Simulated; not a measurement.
System: TiAl.

```yaml
crystal:
  lattice:
    - [3.17906, 0.00000, 0.00000]
    - [0.00000, 3.17906, 0.00000]
    - [0.00000, 0.00000, 3.17906]
  atoms:
    - { symbol: Ti, position: [0.00000, 0.00000, 0.00000] }
    - { symbol: Al, position: [0.50000, 0.50000, 0.50000] }
```

Space group Pm-3m; a cell that goes back to a database of computed crystals (as listed there, or changed since), not necessarily the ambient phase.

Computed with an electronic-structure code, Kohn-Sham DFT of a periodic cell, PBE0, built-in PAW.

### Predict the valence pseudo-density and electron localisation function between the atoms.

Ti–Al (2.75 Å): ρ is about 0.2 e/Å³ halfway; the ELF is about 0.30 at the midpoint; no shared electron pair shows on this line.

### Does the calculation give a band gap?

It is gapless in this calculation (a metal or semimetal).

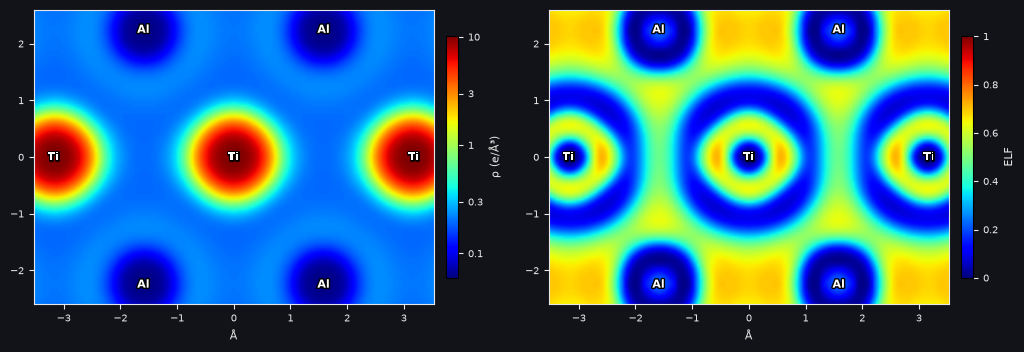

Computed valence pseudo-density and electron localisation function on the (11̄0) plane of the conventional cell, in this order. 

In a PAW calculation such maps are meaningful between the atoms, not at the nuclei.

Cost: the PBE0 single point behind this (2 atoms in its input) took 29 s (wall time) on one NVIDIA H100 GPU, with 2 threads of AMD EPYC 7R13 (Zen 3). The host was shared, and the program was a development build.
